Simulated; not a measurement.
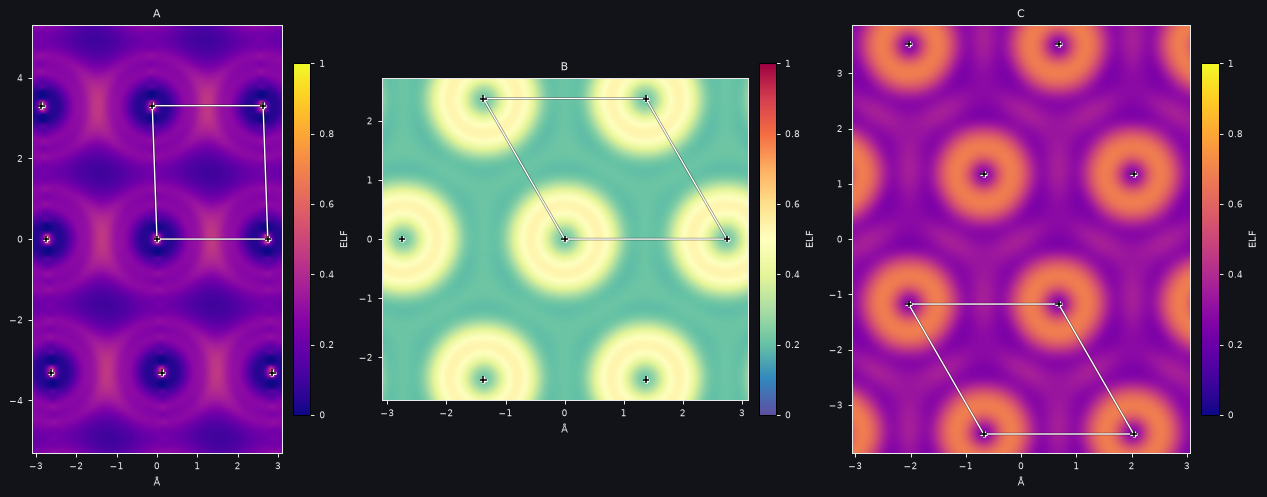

The electron localisation function of 3 systems, each on a plane through atoms (crosses mark nuclei in the plane).

These are results of an electronic-structure code, Kohn-Sham DFT of a periodic cell, PBEsol, built-in PAW, not measurements.

System 1: Ir, the (001) plane of the conventional cell. Space group P6₃/mmc; a cell that goes back to a database of computed crystals (as listed there, or changed since), not necessarily the ambient phase; computed pressure about 2 GPa in this cell.

```
Ir
1.0
     2.71419    0.00000    0.00000
    -1.35710    2.35056    0.00000
     0.00000    0.00000    4.40198
Ir
2
Direct
  0.33333 0.66667 0.25000
  0.66667 0.33333 0.75000
```

System 2: Pd, the (001) plane of the conventional cell. Space group P6₃/mmc; a cell that goes back to a database of computed crystals (as listed there, or changed since), not necessarily the ambient phase; computed pressure about −4 GPa in this cell.

```
CELL_PARAMETERS angstrom
2.74604 0.00000 0.00000
-1.37302 2.37814 0.00000
0.00000 0.00000 4.56633
ATOMIC_POSITIONS crystal
Pd 0.33333 0.66667 0.25000
Pd 0.66667 0.33333 0.75000
```

System 3: Ga, the (010) plane of the conventional cell. Space group C2/c.

```
CELL_PARAMETERS angstrom
2.74744 0.00000 0.00000
0.00000 7.99895 0.00000
-0.11666 0.00000 3.30758
ATOMIC_POSITIONS crystal
Ga 0.00000 0.86900 0.75000
Ga 0.50000 0.36900 0.75000
Ga 0.00000 0.13100 0.25000
Ga 0.50000 0.63100 0.25000
```

Q: Match each panel to its system.

A: Panel A is system 3, Ga: the plane holds Ga. Ga–Ga (2.75 Å): the ELF is about 0.45 at the midpoint. Panel B is system 2, Pd: the plane holds Pd. Pd–Pd (2.75 Å): the ELF is about 0.20 at the midpoint; no localised pair shows between them. Panel C is system 1, Ir: the plane holds Ir. Ir–Ir (2.71 Å): the ELF is about 0.35 at the midpoint (no localised pair shows between them).

Cost: 3 timed runs behind this (PBEsol single point; inputs of 2 atoms) needed 2.6 to 9.9 s of wall time each, on one thread of Intel Xeon at 2.3 GHz. Launch command: `dft run input.yaml --threads 1 --pin off --max-ram 3584MiB --backend cpu --events-out ev --progress --plain --runs-dir out`. The hosts were shared, and the program was a development build.
